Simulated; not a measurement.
## Run report: ScCu, band-structure calculation

ScCu (Pm-3m, 2 atoms in the cell), computed with DFT PBE, scalar-relativistic, plane waves, PAW, no spin polarisation.

The structure comes from a database or a generator, so it may or may not be a known phase. Figures and captions count atoms from 1; the log counts them from 0 in places.

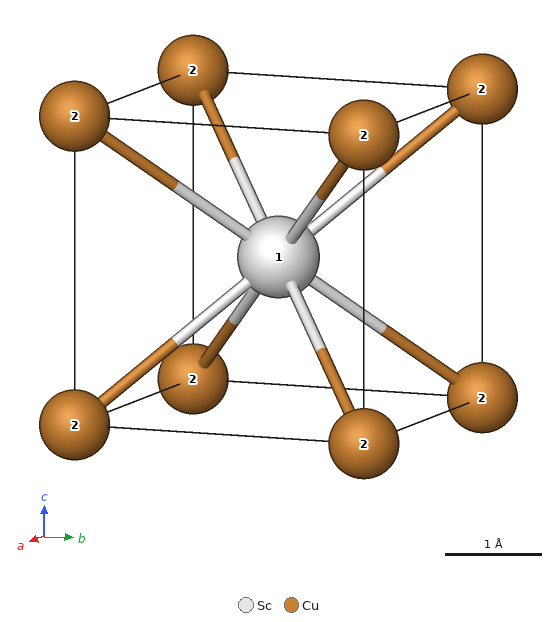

Figure 1. The input geometry (ball-and-stick view of the cell of the calculation, seen slightly off an axis; atoms are numbered from 1 in the order of the input). Near neighbours in the crystal (not all of them lie inside the picture): Sc has 8 Cu at 2.82 Å; Cu has 8 Sc at 2.82 Å.

Key numbers:

- outcome: converged
- space group (tolerance 0.01 Å): Pm-3m (221)
- electrons treated: 30
- free energy: −8761.5559 eV
- Fermi energy: 12.590 eV
- gap on the k-point mesh: none (metallic)
- pressure: 0.00 GPa
- largest force (length of the vector): under 0.001 eV/Å
- hardware: 1 thread of AMD EPYC (Zen 3), 32 GiB of memory available, shared host
- wall time: 30 s
- peak memory: 0.52 GiB

The input:
```yaml
crystal:
  lattice:
    - [3.2583813192, 0.0, 0.0]
    - [0.0, 3.2583813192, 0.0]
    - [0.0, 0.0, 3.2583813192]
  atoms:
    - { symbol: Sc, position: [0.5, 0.5, 0.5] }
    - { symbol: Cu, position: [0.0, 0.0, 0.0] }
basis:
  ecutwfc: 420
kpoints:
  mp_grid: { grid: [18, 18, 18] }
  band_path:
    path:
      - [[0.0, 0.0, 0.0], [0.0, 0.5, 0.0], [0.5, 0.5, 0.0], [0.0, 0.0, 0.0], [0.5, 0.5, 0.5], [0.0, 0.5, 0.0]]
      - [[0.5, 0.5, 0.5], [0.5, 0.5, 0.0]]
    npoints: 14
hamiltonian:
  xc: pbe
scf:
  occupations: { method: gaussian, width: 0.1 }
  n_extra_bands: 6
output:
  forces: true
  stress: true
  eigenvalues: true
  populations: true
  dos: { projected: true, de: 0.02, nscf_kmesh: { grid: [22, 22, 22] } }
  bader: true
  write_density: true
  write_potential: true
  elf: true
  volumetric_format: npy
```

Launched with:
```bash
dft run input.yaml --threads 1 --pin off --max-ram 2560MiB --backend cpu --events-out ev --progress --plain --runs-dir out
```

Log:
```
scf.n_extra_bands = 6 over 15 filled bands (N_el = 30.0): the run solves 21 bands
Engine: dft, x86_64-unknown-linux-gnu
Pseudopotentials: kind: paw
Pseudopotential: Sc, paw, valence charge 11, recommended cutoff 420 eV (normal), Sc.paw
Pseudopotential: Cu, paw, valence charge 19, recommended cutoff 420 eV (normal), Cu.paw
Functional definition: PBE
  parameter kappa = 0.804
  parameter beta = 0.06672455060314922
  exchange = pbe_x(kappa = kappa, mu = beta*pi^2/3)
  correlation = pbe_c(beta = beta)
Crystal: 2 atoms, lattice volume = 34.594 Å³
Basis set: ecut = 420 eV, 691 PW (Γ), exchange–correlation on 48×48×48 points (8 copies of the dense FFT grid, shifted against one another)
Bands: 21, of which v1, the nominal top of the filled ones, is band 15 counted from 1 (14 counted from 0)
Symmetry: 48 space group operations
Space group: Pm-3m (ITA 221), of the structure as read, at distance tolerance 3.3e-5 Å
k-points: 220 of 5832
Non-local potential: Sc, projectors of the file, l = 0: 3, l = 1: 2, l = 2: 3, l = 3: 1
Non-local potential: Cu, projectors of the file, l = 0: 3, l = 1: 2, l = 2: 3, l = 3: 1
PAW form: soft (Blöchl's): semilocal exchange-correlation on the pseudo side does not see the compensation charge
PAW one-centre angular grid: Sc, 590 points (default); XC on 64 Gauss nodes
PAW one-centre angular grid: Cu, 590 points (default); XC on 64 Gauss nodes
Initial density: superposition of atomic densities (neutral atoms: chi_scale 0, normalization atom), corrected by the library's trained network
Initial wavefunctions: pseudopotential atomic-orbital guess
Functional: x = pbe(κ = 0.804, μ = 0.2195149727645171), c = pbe(β = 0.06672455060314922)
SCF iter   1: F=—  HF=-8761.556495 eV  |F-HF|=—  |Δ(HF+E_count)|=         —  Δρ=2.46e-3  dr2=2.23e-3  ethr=1.77e-3  ⟨swp⟩=3.5  Hψ=17306  notcnv=0
preconditioner: auto → none  [metal: Δε(μ)=0.008 eV  Ē_g=6.161 eV  σ=0.100 eV  W_gap=0.04  n_scr=6 (ndim 8)  ℏωp=23.6 eV  f_vac=0.000  D(μ)=1.31/eV (n_scr^D=6)  sad-step TF]
SCF iter   2: F=—  HF=-8761.556270 eV  |F-HF|=—  |Δ(HF+E_count)|=   2.26e-4  Δρ=1.45e-3  dr2=1.22e-3  ethr=7.45e-6  ⟨swp⟩=2.2  Hψ=8600  notcnv=0
SCF iter   3: F=—  HF=-8761.555956 eV  |F-HF|=—  |Δ(HF+E_count)|=   3.14e-4  Δρ=3.39e-4  dr2=5.75e-5  ethr=4.05e-6  ⟨swp⟩=2.0  Hψ=5677  notcnv=0
SCF iter   4: F=—  HF=-8761.555942 eV  |F-HF|=—  |Δ(HF+E_count)|=   1.35e-5  Δρ=6.44e-5  dr2=8.55e-7  ethr=1.92e-7  ⟨swp⟩=2.0  Hψ=5759  notcnv=0
iter 5 did not close the SCF: its close was put off for the readings that it lacked (scf_convergence_deferred on its scf_iter line)
SCF iter   5: F=-8761.555943 eV  HF=-8761.555943 eV  |F-HF|=2.27e-8  |Δ(HF+E_count)|=   2.26e-7  Δρ=9.49e-6  dr2=1.60e-8  ethr=2.85e-9  ⟨swp⟩=2.3  Hψ=6519  notcnv=0
SCF iter   6: F=-8761.555943 eV  HF=-8761.555943 eV  |F-HF|=4.37e-11  |Δ(HF+E_count)|=   1.35e-9  Δρ=6.96e-7  dr2=6.36e-11  ethr=5.33e-11  ⟨swp⟩=7.7  Hψ=25478  notcnv=0
SCF 1 converged in 6 iterations: F = -8761.555943 eV  dr2 = 6.36e-11
  greatest PAW one-centre occupation: 1.000 electrons in one spin orbital (limit 2), on the Cu atom at site 1 (counted from 0), in its partial waves of l = 0
NSCF: frozen V_eff on 86 k-points
NSCF: frozen V_eff on 364 k-points
SCF converged after 6 iterations
Free energy (F): -8761.555943 eV
Harris-Foulkes:  -8761.555943 eV  (|F-HF|=4.37e-11)
Internal energy: -8761.549364 eV  (E = F + TS)
E sigma→0 (E₀):  -8761.552653 eV
Entropy (-TS):   -0.006579 eV (-3.289 meV/atom)
Fermi energy:    12.590412 eV
--- Per-component energies (eV) ---
  E_band       = -580.669688
  E_kinetic    = 560.656771
  E_local      = -5633.574125  (includes V_loc(G=0)·N_el)
  E_nonlocal   = 466.985813
  E_hartree    = 2415.674886
  E_xc         = -194.444942
  E_vxc        = -245.423323  (∫ρ·V_xc dr)
  E_paw        = -2614.316676  (= ΣΔE_a)
  E_vpaw       = -560.665434  (= ΣTr[D̂ρ^β])
  E_aug_tail   = 0.000250  (compensation charges beyond the density's cutoff)
  E_ewald      = -3762.531340
  E_smearing   = -0.006579  (= −TS)
  E_closure    = -0.000000  (closes the sum)
  Σ components = -8761.555943   (vs F -8761.555943, Δ=0.00e0)
--- Forces (eV/Å), atoms counted from 1 ---
  atom   1  Sc     0.00000000     0.00000000     0.00000000
  atom   2  Cu    -0.00000000     0.00000000     0.00000000
  max |Σ_I F_I| component: 2.45e-29 eV/Å
--- Stress (GPa, compression-positive) ---
       -0.000709      -0.000000       0.000000
       -0.000000      -0.000709       0.000000
       -0.000000       0.000000      -0.000709
  P = ⅓ Tr σ = -0.0007 GPa (-0.007 kbar)
--- Band table (eV; the first three rows and the last of 220) ---
  k-point 0: bands = ["-100.3654", "-57.7204", "-57.7204", "-57.7204", "-37.1083", "-15.6224", "-15.6224", "-15.6224", "5.5230", "8.8104", "8.8104", "9.6611", "9.6611", "9.6611", "13.1410", "13.1410", "15.7521", "15.7521", "15.7521", "19.3467", "19.3467"]
  k-point 1: bands = ["-100.3654", "-57.7205", "-57.7204", "-57.7204", "-37.1077", "-15.6295", "-15.6218", "-15.6218", "5.5733", "8.8216", "8.8242", "9.6576", "9.6576", "9.6641", "13.1352", "13.1393", "15.6641", "15.6641", "15.7494", "19.0972", "19.4831"]
  k-point 2: bands = ["-100.3654", "-57.7207", "-57.7204", "-57.7204", "-37.1058", "-15.6498", "-15.6202", "-15.6202", "5.7228", "8.8544", "8.8638", "9.6474", "9.6474", "9.6726", "13.1180", "13.1217", "15.4370", "15.4370", "15.7416", "18.4982", "19.8560"]
  k-point 219: bands = ["-100.3652", "-57.7224", "-57.7224", "-57.7224", "-37.0469", "-15.7914", "-15.7914", "-15.7914", "9.1923", "9.1923", "9.1923", "10.0104", "10.0104", "11.1696", "11.1696", "11.1696", "15.6814", "16.4772", "16.4772", "18.8371", "18.8371"]
--- Löwdin populations: 2 sites ---
  site symbol       q [e]
     0     Sc     10.9127
     1     Cu     18.7602
  spilling = 0.010901 (of n_electrons = 30.000000)
--- Bader charges: 2 sites ---
  site symbol  charge [e]  shift [e]
     0     Sc      1.3797     0.0002
     1     Cu     -1.3797     0.0002
  estimated error of the sums over rays = 2.2e-4 e
```

File bader_charges.tsv:
```
# site	symbol	x_ang	y_ang	z_ang	partial_charge_e	electrons	volume_ang3	relative_density_drop	shared_charge_e	partial_wave_shift_e
# quadrature_error_electrons = 2.2e-4
0	Sc	1.6292	1.6292	1.6292	1.37973	19.62027	12.28	-	1.37973	0.00023
1	Cu	0.0000	0.0000	0.0000	-1.37973	30.37973	22.31	-	-1.37973	0.00023
```

File populations.tsv:
```
# site	symbol	l	j	q
# orbitals = lowdin
# n_electrons = 30.000000
# spilling = 0.010901
0	Sc	0_3S	-	1.970435
0	Sc	0_4S	-	0.931922
0	Sc	1_3P	-	5.993493
0	Sc	2_3D	-	2.016888
1	Cu	0_3S	-	1.993180
1	Cu	0_4S	-	1.084395
1	Cu	1_3P	-	5.996827
1	Cu	2_3D	-	9.685823
```

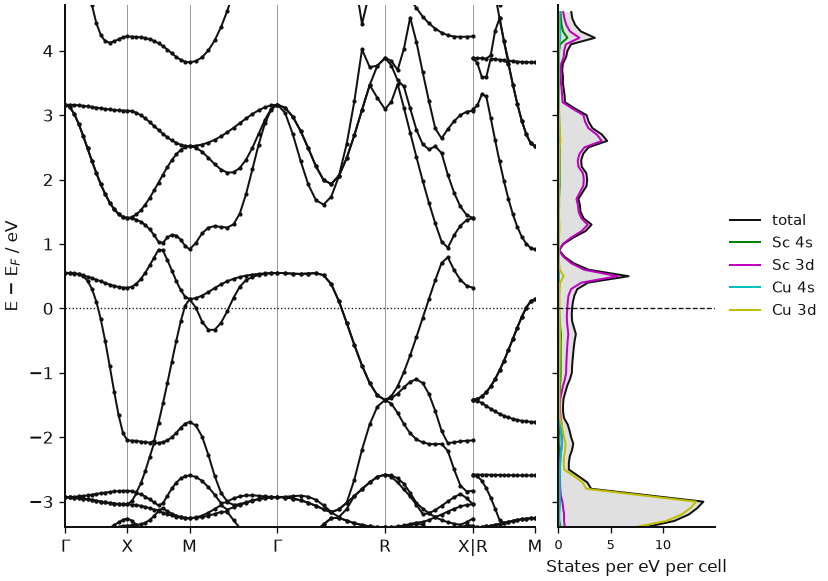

Figure 2. Band structure along Γ–X–M–Γ–R–X|R–M and density of states (projected on Löwdin-orthogonalised atomic shells), with energies from the Fermi level. Bands cross the Fermi level: a metal at this level of theory.

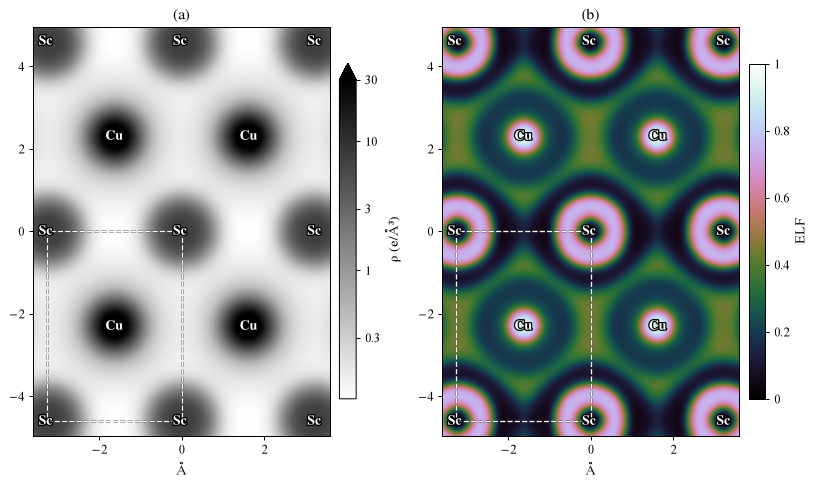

Figure 3. (a) valence electron density; (b) electron localisation function on the (11̄0) plane of the conventional cell. The section cuts through Sc and Cu sites. Sc–Cu (2.82 Å): ρ is about 0.19 e/Å³ halfway; the ELF is about 0.25 at the midpoint (no localised pair between them). Away from the nuclei the density in this plane falls to 0.1 e/Å³ at its lowest. The strong features right at Sc and Cu lie inside the PAW spheres (semicore, d or f shells) and say nothing about bonding. The fields are those of the smooth PAW valence density.

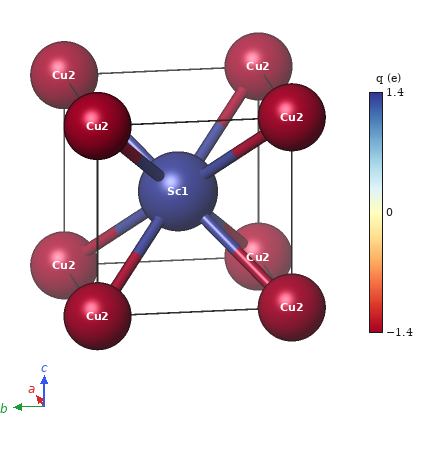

Figure 4. Bader charges, as the colour of each atom (ball-and-stick view of the cell of the calculation, seen at an oblique angle; atoms are numbered from 1 in the order of the input). By element: Sc +1.38 and Cu −1.38 e.
